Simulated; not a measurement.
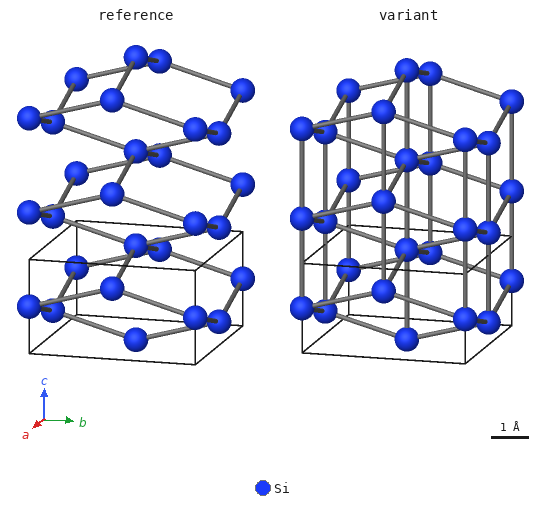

Left: a symmetric starting cell of Si. Right: the same structure after one change, at the same scale. The picture is a ball-and-stick view of the conventional cell (2 times the calculation's cell), repeated 1 × 1 × 3 with one cell outlined, seen slightly off an axis. Lengths and directions refer to the drawn axes.

All numbers below come from an electronic-structure code, DFT PBE, scalar-relativistic, plane waves, PAW. (plane-wave cutoff 420 eV; k-point mesh 18 × 18 × 18; occupations gaussian; smearing width 0.1 eV; no spin polarisation)

> What distinguishes the right structure from the left one?

The cell is strained by −4.8 % along c and −1.8 % across it (volume −8.2 %), the atoms keeping their fractional coordinates. No relaxation follows. The starting cell wasn't computed here and needn't be at equilibrium, so the pressure needn't be due to the change alone.

> And its effect?

The pressure is 15.5 GPa (not all of it need come from the change, since the unchanged cell can be under pressure at this level too). The principal stresses (compression positive) are 15.7 GPa along c and 15.3 GPa across it. All forces vanish by symmetry. Among the bonded contacts that change: Si–Si 2.659 → 2.531 Å, Si–Si 2.463 → 2.413 Å. The space group stays I4_1/amd (No. 141).

Time and hardware: the PBE single point behind this (2 atoms in its input) took 8.1 s on one thread (processor not recorded). The program was a development build.
